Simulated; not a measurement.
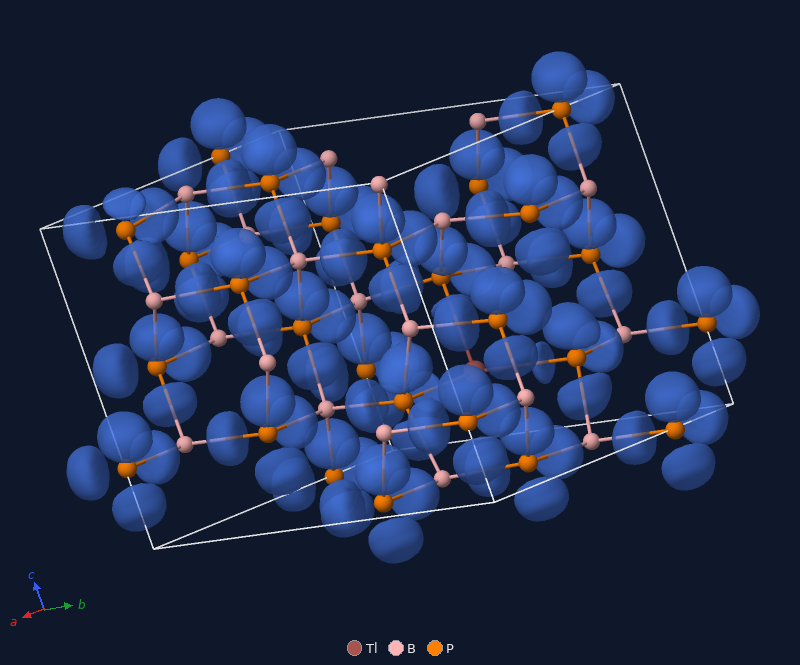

The picture shows: TlB$_{15}$P$_{16}$ (cell with a defect). Isosurface of the electron localisation function at 0.8 (blue), seen at an oblique angle. Only the valence region is drawn (cores and ρ < 0.01 e/Å³ removed). Sticks mark near contacts.

Theory: DFT PBE, scalar-relativistic, plane waves, PAW.

Core electrons are frozen (PAW), and the valence fields are smoothed inside the atomic spheres.

The calculation's input:

```
crystal:
  lattice:
    - [-4.5481928018, -4.5481928018, 4.5481928018]
    - [4.5481928018, -4.5481928018, -4.5481928018]
    - [4.5481928018, 4.5481928018, 4.5481928018]
  atoms:
    - { symbol: Tl, position: [0.25, 0.5, 0.25] }
    - { symbol: B, position: [0.0, 0.5, 0.5] }
    - { symbol: B, position: [0.5, 0.25, 0.25] }
    - { symbol: B, position: [0.25, 0.25, 0.5] }
    - { symbol: B, position: [0.0, 0.25, 0.75] }
    - { symbol: B, position: [0.75, 0.5, 0.75] }
    - { symbol: B, position: [0.5, 0.5, 0.0] }
    - { symbol: B, position: [0.0, 0.75, 0.25] }
    - { symbol: B, position: [0.75, 0.0, 0.25] }
    - { symbol: B, position: [0.5, 0.0, 0.5] }
    - { symbol: B, position: [0.25, 0.0, 0.75] }
    - { symbol: B, position: [0.0, 0.0, 0.0] }
    - { symbol: B, position: [0.75, 0.25, 0.0] }
    - { symbol: B, position: [0.75, 0.75, 0.5] }
    - { symbol: B, position: [0.5, 0.75, 0.75] }
    - { symbol: B, position: [0.25, 0.75, 0.0] }
    - { symbol: P, position: [0.25, 0.75, 0.25] }
    - { symbol: P, position: [0.0, 0.75, 0.5] }
    - { symbol: P, position: [0.5, 0.5, 0.25] }
    - { symbol: P, position: [0.25, 0.5, 0.5] }
    - { symbol: P, position: [0.0, 0.5, 0.75] }
    - { symbol: P, position: [0.75, 0.75, 0.75] }
    - { symbol: P, position: [0.5, 0.75, 0.0] }
    - { symbol: P, position: [0.0, 0.0, 0.25] }
    - { symbol: P, position: [0.75, 0.25, 0.25] }
    - { symbol: P, position: [0.5, 0.25, 0.5] }
    - { symbol: P, position: [0.25, 0.25, 0.75] }
    - { symbol: P, position: [0.0, 0.25, 0.0] }
    - { symbol: P, position: [0.75, 0.5, 0.0] }
    - { symbol: P, position: [0.75, 0.0, 0.5] }
    - { symbol: P, position: [0.5, 0.0, 0.75] }
    - { symbol: P, position: [0.25, 0.0, 0.0] }
  host:
    lattice:
      - [0.0, 2.2740964009, 2.2740964009]
      - [2.2740964009, 0.0, 2.2740964009]
      - [2.2740964009, 2.2740964009, 0.0]
    atoms:
      - { symbol: B, position: [0.0, 0.0, 0.0] }
      - { symbol: P, position: [0.25, 0.25, 0.25] }
basis:
  ecutwfc: 420
  xc_grid: 2
kpoints:
  mp_grid: { grid: [3, 3, 3], shift: [0.0, 0.0, 0.0] }
hamiltonian:
  xc: pbe
scf:
  occupations: { method: gaussian, width: 0.01 }
output:
  forces: true
  stress: false
  eigenvalues: true
  charged_corrections:
    defect_position: [0.25, 0.5, 0.25]
    epsilon: [[9.2563, 0.0, 0.0], [0.0, 9.2563, 0.0], [0.0, 0.0, 9.2563]]
  write_density: true
  write_potential: true
  elf: true
  volumetric_format: npy
relax:
  adjacent_minimum: "off"
  f_tol: 0.025
  max_steps: 45
```

Launched as:

```sh
dft run input.yaml --threads 4 --pin off --max-ram 8192MiB --backend cpu --events-out ev --progress --plain --runs-dir out
```

The fields are those of the relaxed geometry.

What do the ELF domains correspond to?

At this value the surface marks out 60 regions between bonded B–P atoms (shared pairs) and four lobes of the valence shell of P pointing towards Tl (polar bonds), counted in one cell of 32 atoms. Any copies at cell faces, edges or corners count once.

Values along some short contacts:
B–P (1.93 Å): the ELF peaks at about 0.95 between the atoms; a shared electron pair. Tl–P (2.35 Å): the ELF peaks at about 0.90 in the valence shell of P, 0.7 Å from its nucleus, and is about 0.50 at the midpoint.

Run time: the PBE relaxation behind this (32 atoms in its input) needed 22 s of wall time on 4 threads of Intel Xeon Platinum 8581C (Emerald Rapids), with a peak memory of 1.1 GiB. The machine was shared, so the time is rough. The program was a development build.
